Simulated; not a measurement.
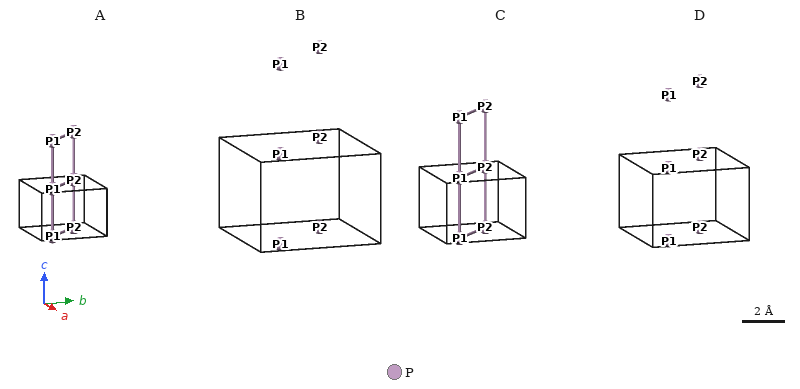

4 geometries from one relaxation of a crystal of P (set up in P4/mmm), in shuffled order. The picture is a ball-and-stick view of the cell of the calculation, repeated 1 × 1 × 2 with one cell outlined, seen slightly off an axis.

The start goes back to a measured structure.

Level of theory: DFT, PAW plane waves, PBE. Settings: plane-wave cutoff 420 eV; k-point mesh 6 × 6 × 8; occupations fermi dirac; smearing width 0.1 eV; no spin polarisation; cell and atoms relaxed; at most 80 steps.

Q: Order the frames from highest to lowest energy.

A: B, D, C, A. They are steps 0, 4, 7, 14, at +3996 meV per atom, +2473 meV per atom, +689 meV per atom relative to the last. The atoms keep their places relative to the cell (all moves are under 0.005 Å). The volume changes by −84.3 %, with a = b 6.088 → 3.308 Å (−45.7 %), c 4.411 → 2.340 Å (−46.9 %). Among the contacts that change: P1–P1 4.411 → 2.340 Å, P1–P2 4.305 → 2.339 Å. New near contacts form: P1–P2 (4.30 → 2.34 Å). The space group (tolerance 0.01 Å) goes from P4/mmm (No. 123) to Pm-3m (No. 221). Over 13 accepted moves (14 points after the start) the energy falls by 3996 meV per atom. With the target pressure of 20 GPa, the enthalpy E + pV changes by −12601 meV per atom. All forces vanish by symmetry, so only the cell relaxes. Pressure: −3.25 GPa at the start and 20.01 GPa at the end. The SCF was repeated once at an unchanged geometry on a basis and grid sized afresh for the cell, which shifted the energy by 0.6 meV per atom at most. Cost: 42 s on 2 threads of Intel(R) Xeon(R) CPU @ 2.80GHz (Skylake/Cascade Lake) (shared host), peak memory 0.51 GiB.
